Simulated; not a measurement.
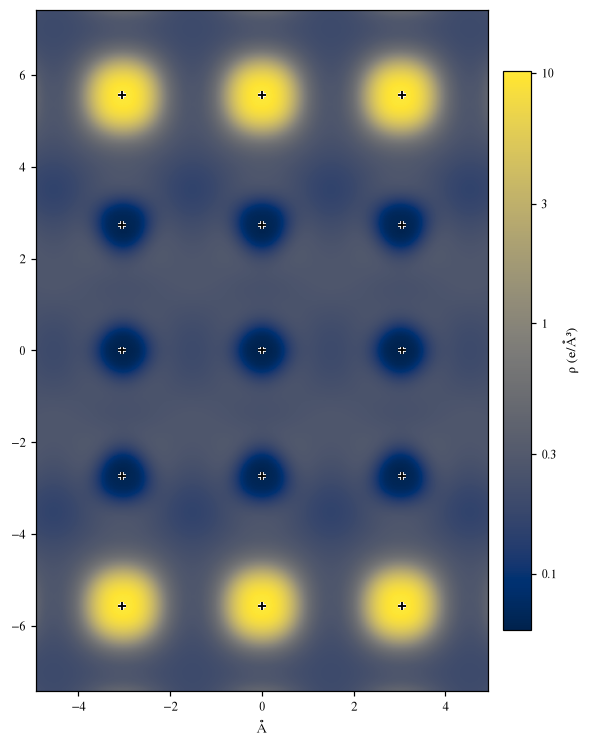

The valence charge density (pseudo) on a plane through atoms (crosses mark nuclei in the plane).

The calculation used DFT LDA, scalar-relativistic, plane waves, PAW.

Candidates:
A. SnO, a = 3.02 Å, b = 5.67 Å, c = 4.22 Å, α = 90.00°, β = 90.00°, γ = 90.00°. Space group Pmn2₁; a structure from a database of computed crystals, not necessarily the ambient phase; changed on purpose from its base cell (strain -0.1000 x Voigt [1, 0, 0, 0, 0, 0], atoms carried along); not relaxed (largest force 1.0 eV/Å); computed pressure about 6 GPa in this cell.
B. Al₃Ru₂, a = 3.05 Å, b = 3.05 Å, c = 14.13 Å, α = 90.00°, β = 90.00°, γ = 90.00°. Space group I4/mmm; a cell that goes back to a database of computed crystals (as listed there, or changed since), not necessarily the ambient phase; computed without spin polarisation.

Which system is this?

Answer. Candidate B: Al₃Ru₂ on the (100) plane of the conventional cell, which holds Al and Ru. Al–Al (2.74 Å): ρ is about 0.24 e/Å³ halfway.

Wall-clock times: LDA single point (4 atoms), 18 s; LDA cell relaxation (5 atoms), 3.1 min. They ran on one thread of Arm Neoverse V1. This isn't a like-for-like benchmark. The hosts were shared, and the program was a development build.
